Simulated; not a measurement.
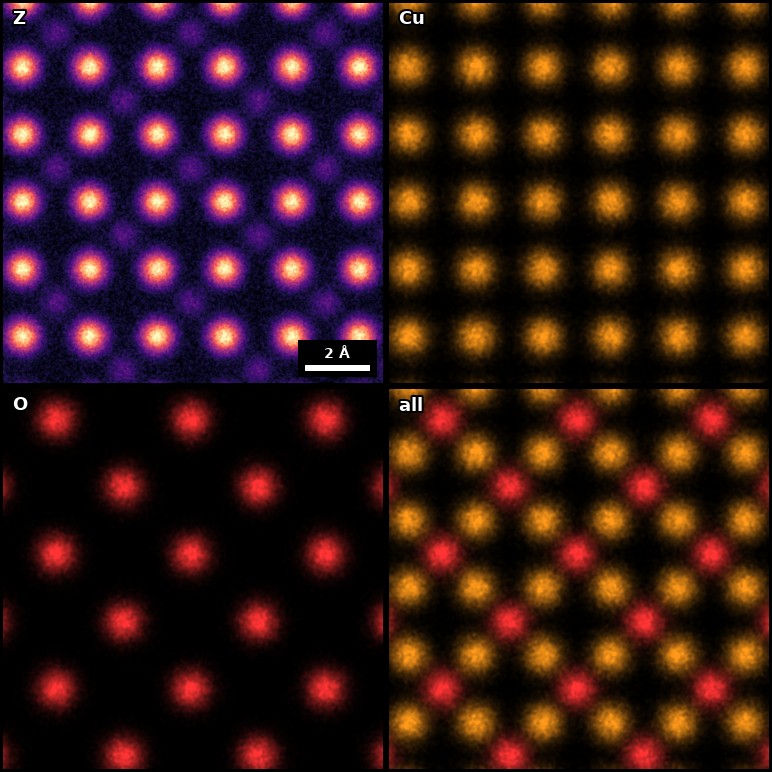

A crystal along [001]. Panel Z: Simulation: incoherent imaging, intensity Z^1.7 per atom, probe width 0.69 Å, thin sample. The display is stretched by a gamma of 0.65; percentages refer to the linear signal. Shot noise was added. The other panels are simulated element maps (the number of atoms of one element along the beam, blurred by 0.9 Å, with counting noise; each on its own scale, no channelling); the last overlays them.

Describe the distribution of the elements over the columns.

The projected cell (4.25 × 4.25 Å, 90°) holds 6 columns: 4 of Cu and 2 of O. No column is shared by two of the mapped elements. The brightest columns of the Z-contrast image hold Cu.

The crystal is Cu2O (Pn-3m, No. 224). Structure used: the input geometry of an electronic-structure calculation (not necessarily at equilibrium).

Run time: the calculation behind this (6 atoms in its input) took 5.5 s of wall time on 2 threads (processor not recorded). The program was a development build.
